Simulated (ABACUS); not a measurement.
Single-point calculation at one volume of an equation of state, with input and output: BN (part 2 of 2)

BN (P6₃mc, 4 atoms in the cell); Kohn-Sham DFT of a periodic cell, PBE, PseudoDojo NC SR 0.4.1 PBE standard, no spin polarisation (ABACUS 3.10.1); cutoff 1142.88 eV, 12×12×6 k-mesh, fermi-dirac of 0.05 eV. The structure derives from a Materials Project entry. It belongs to a series of runs on one base structure; here: volume scaled by 1.06.

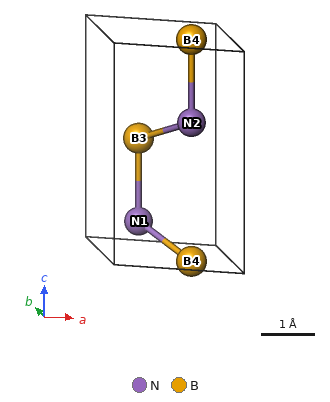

*The structure (ball-and-stick view of the cell of the calculation, seen slightly off an axis; atoms are numbered from 1 in the order of the input).*

Output, continued
```
----------------------------------------------------------
 E_KohnSham     -53.5748229907       -728.9228620155
 E_Harris       -54.5186909495       -741.7648444148
 E_Fermi        0.9949866260         13.5374875473
----------------------------------------------------------

 PW ALGORITHM --------------- ION=   1  ELEC=   3--------------------------------

 Density error is 0.00355965300449
                          Error Threshold = 0.000725668666665
----------------------------------------------------------
     Energy           Rydberg                 eV
----------------------------------------------------------
 E_KohnSham     -53.5985796416       -729.2460878325
 E_Harris       -53.4338194645       -727.0044106205
 E_Fermi        0.8274749941         11.2583748728
----------------------------------------------------------

 PW ALGORITHM --------------- ION=   1  ELEC=   4--------------------------------

 Density error is 0.000171901889507
                          Error Threshold = 2.22478312781e-05
----------------------------------------------------------
     Energy           Rydberg                 eV
----------------------------------------------------------
 E_KohnSham     -53.5991731242       -729.2541625781
 E_Harris       -53.5686505219       -728.8388812686
 E_Fermi        0.8364093538         11.3799330724
----------------------------------------------------------

 PW ALGORITHM --------------- ION=   1  ELEC=   5--------------------------------

 Density error is 1.18056013715e-05
                          Error Threshold = 1.07438680942e-06
----------------------------------------------------------
     Energy           Rydberg                 eV
----------------------------------------------------------
 E_KohnSham     -53.5992180546       -729.2547738869
 E_Harris       -53.6037773785       -729.3168066711
 E_Fermi        0.8363569381         11.3792199200
----------------------------------------------------------

 PW ALGORITHM --------------- ION=   1  ELEC=   6--------------------------------

 Density error is 3.76155016896e-08
                          Error Threshold = 7.3785008572e-08
----------------------------------------------------------
     Energy           Rydberg                 eV
----------------------------------------------------------
 E_KohnSham     -53.5992201581       -729.2548025066
 E_Harris       -53.5993889863       -729.2570995319
 E_Fermi        0.8365838154         11.3823067442
----------------------------------------------------------

 PW ALGORITHM --------------- ION=   1  ELEC=   7--------------------------------

 Density error is 5.72585349408e-09
                          Error Threshold = 2.3509688556e-10
----------------------------------------------------------
     Energy           Rydberg                 eV
----------------------------------------------------------
 E_KohnSham     -53.5992202207       -729.2548033586
 E_KS(sigma->0) -53.5992202207       -729.2548033586
 E_Harris       -53.5989824777       -729.2515686992
 E_band         3.0054539270         40.8912984830
 E_one_elec     7.6159174114         103.6198722928
 E_Hartree      7.4933731841         101.9525725437
 E_xc           -17.2881157460       -235.2168818295
 E_Ewald        -51.4203950702       -699.6103663656
 E_entropy(-TS) -0.0000000000        -0.0000000000
 E_descf        0.0000000000         0.0000000000
 E_exx          0.0000000000         0.0000000000
 E_Fermi        0.8365801292         11.3822565902
----------------------------------------------------------

 charge density convergence is achieved
 final etot is -729.25480336 eV
 EFERMI = 11.38225659 eV

 STATE ENERGY(eV) AND OCCUPATIONS    NSPIN == 1
 1/19 kpoint (Cartesian) = 0.0000 0.0000 0.0000 (2237 pws)
       1       -9.38474     0.00231481
       2       -5.54654     0.00231481
       3     -0.0517994     0.00231481
       4        8.25224     0.00231481
       5        8.25224     0.00231481
       6        9.97648     0.00231481
       7        10.2307     0.00231481
       8        10.2307     0.00231481
       9        18.3775    4.02317e-64
      10        18.3775    4.02317e-64
      11        18.4342    1.29429e-64
      12        19.0083    1.33642e-69

 2/19 kpoint (Cartesian) = -0.032002 0.018476 0.0000 (2215 pws)
       1       -9.24184      0.0138889
       2       -5.43842      0.0138889
       3      0.0907366      0.0138889
       4        7.59042      0.0138889
       5        7.99144      0.0138889
       6        9.67095      0.0138889
       7        9.83975      0.0138889
       8        10.0826      0.0138889
       9        18.0653    1.24374e-60
      10        18.6561    9.18160e-66
      11        18.7256    2.28595e-66
      12        19.5017    4.14955e-73

 3/19 kpoint (Cartesian) = -0.064003 0.036952 0.0000 (2205 pws)
       1       -8.81824      0.0138889
       2       -5.12992      0.0138889
       3       0.512436      0.0138889
       4        6.00596      0.0138889
       5        7.37561      0.0138889
       6        8.30531      0.0138889
       7        9.42159      0.0138889
       8        9.67915      0.0138889
       9        17.6734    3.15230e-57
      10        19.0778    1.99399e-69
      11        19.3205    1.55623e-71
      12        20.3839    9.02207e-81

 4/19 kpoint (Cartesian) = -0.096005 0.055429 0.0000 (2206 pws)
       1       -8.13203      0.0138889
       2       -4.68148      0.0138889
       3        1.19219      0.0138889
       4        4.13796      0.0138889
       5        6.61323      0.0138889
       6        6.68179      0.0138889
       7        8.72533      0.0138889
       8        9.16047      0.0138889
       9        17.2893    6.83558e-54
      10        19.2972    2.48095e-71
      11        19.9823    2.77921e-77
      12        20.4714    1.56713e-81

 5/19 kpoint (Cartesian) = -0.12801 0.073905 0.0000 (2230 pws)
       1       -7.22689      0.0138889
       2       -4.24871      0.0138889
       3        2.07715      0.0138889
       4        2.47061      0.0138889
       5        4.93667      0.0138889
       6        6.09528      0.0138889
       7        7.78091      0.0138889
       8        8.68674      0.0138889
       9        16.9913    2.64985e-51
      10        18.8494    1.92440e-67
      11        20.3681    1.23747e-80
      12        20.8744    4.94907e-85

 6/19 kpoint (Cartesian) = -0.16001 0.092381 0.0000 (2236 pws)
       1       -6.21998      0.0138889
       2       -4.14232      0.0138889
       3        1.45174      0.0138889
       4        2.96906      0.0138889
       5        3.62507      0.0138889
       6        5.71345      0.0138889
       7        6.74156      0.0138889
       8        8.36596      0.0138889
       9        16.8217    7.88193e-50
      10        18.2603    2.51596e-62
      11        20.5033    8.28746e-82
      12        21.1049    4.92989e-87

[... levels at 13 further k points ...]

------------------------------------------------------------------------------------------
 TOTAL-FORCE (eV/Angstrom)
------------------------------------------------------------------------------------------
                        N1         0.0000000000         0.0000000000        -0.0566093153
                        N2         0.0000000000         0.0000000000        -0.0566093153
                        B1         0.0000000000         0.0000000000         0.0566093153
                        B2         0.0000000000         0.0000000000         0.0566093153
------------------------------------------------------------------------------------------

----------------------------------------------------------------
 TOTAL-STRESS (KBAR)
----------------------------------------------------------------
      -194.3424376109        -0.0000000000         0.0000000000
         0.0000000000      -194.3424376136         0.0000000000
         0.0000000000         0.0000000000      -204.2576711416
----------------------------------------------------------------
 TOTAL-PRESSURE: -197.647515 KBAR

 --------------------------------------------
 !FINAL_ETOT_IS -729.2548033586072052 eV
 --------------------------------------------
```

Standard output
```
ABACUS v3.10.1

               Atomic-orbital Based Ab-initio Computation at UStc

 UNIFORM GRID DIM        : 30 * 30 * 48
 UNIFORM GRID DIM(BIG)   : 30 * 30 * 48
 ---------------------------------------------------------
 Self-consistent calculations for electrons
 ---------------------------------------------------------
 SPIN    KPOINTS         PROCESSORS  THREADS
 1       76              4           4
 ---------------------------------------------------------
 Use plane wave basis
 ---------------------------------------------------------
 ELEMENT NATOM       XC
 N       2
 B       2
 ---------------------------------------------------------
 Initial plane wave basis and FFT box
 ---------------------------------------------------------
 -------------------------------------------
 SELF-CONSISTENT :
 -------------------------------------------
 START CHARGE      : atomic
 ITER       ETOT/eV          EDIFF/eV         DRHO     TIME/s
 DA1     -7.27725192e+02   0.00000000e+00   4.0661e-01   0.83
 DA2     -7.28922862e+02  -1.19766954e+00   1.1611e-01   0.65
 DA3     -7.29246088e+02  -3.23225817e-01   3.5597e-03   0.57
 DA4     -7.29254163e+02  -8.07474560e-03   1.7190e-04   0.71
 DA5     -7.29254774e+02  -6.11308763e-04   1.1806e-05   0.72
 DA6     -7.29254803e+02  -2.86197096e-05   3.7616e-08   0.62
 DA7     -7.29254803e+02  -8.52030522e-07   5.7259e-09   1.03
----------------------------------------------------------------
 TOTAL-STRESS (KBAR)
----------------------------------------------------------------
      -194.3424376109        -0.0000000000         0.0000000000
         0.0000000000      -194.3424376136         0.0000000000
         0.0000000000         0.0000000000      -204.2576711416
----------------------------------------------------------------
 TOTAL-PRESSURE: -197.647515 KBAR
```

This output came from the following input.

Input file
```
INPUT_PARAMETERS
suffix              BN
calculation         scf
basis_type          pw
pseudo_dir          ./
symmetry            1
dft_functional      pbe
ecutwfc             84
pseudo_rcut         10
nspin               1
nbands              12
ks_solver           dav
smearing_method     fd
smearing_sigma      0.00367493
scf_thr             1e-08
scf_nmax            100
mixing_type         broyden
mixing_beta         0.7
cal_force           1
cal_stress          1
kpar                4
```

File STRU
```
ATOMIC_SPECIES
N 14.0070 N.upf
B 10.8100 B.upf

LATTICE_CONSTANT
1.8897261246

LATTICE_VECTORS
2.6040295656 0.0000000000 0.0000000000
-1.3020147828 2.2551557560 0.0000000000
0.0000000000 0.0000000000 4.3097555565

ATOMIC_POSITIONS
Direct

N
0.0
2
0.3333333333 0.6666666667 0.1252760000 1 1 1
0.6666666667 0.3333333333 0.6252760000 1 1 1

B
0.0
2
0.3333333333 0.6666666667 0.4997240000 1 1 1
0.6666666667 0.3333333333 0.9997240000 1 1 1
```

File KPT
```
K_POINTS
0
Gamma
12 12 6 0 0 0
```

Launch command:
```bash
OMP_NUM_THREADS=1 mpirun -np 4 abacus > log
```

Summary

```csv
quantity,value
outcome,converged
space group (tolerance 0.01 Å),P6₃mc (186)
electrons treated,16
free energy,−729.2548 eV
Fermi energy,11.382 eV
gap on the k-point mesh,5.34 eV
pressure,−19.76 GPa
largest force (length of the vector),0.057 eV/Å
hardware,"4 threads of Intel Xeon (Granite Rapids), 16 GiB of memory available, shared host"
wall time,5.7 s (CPU time 23 s)
peak memory,0.28 GiB
```

Remarks

The cell is under a tension of 19.8 GPa at this level, so it is not at its equilibrium volume.
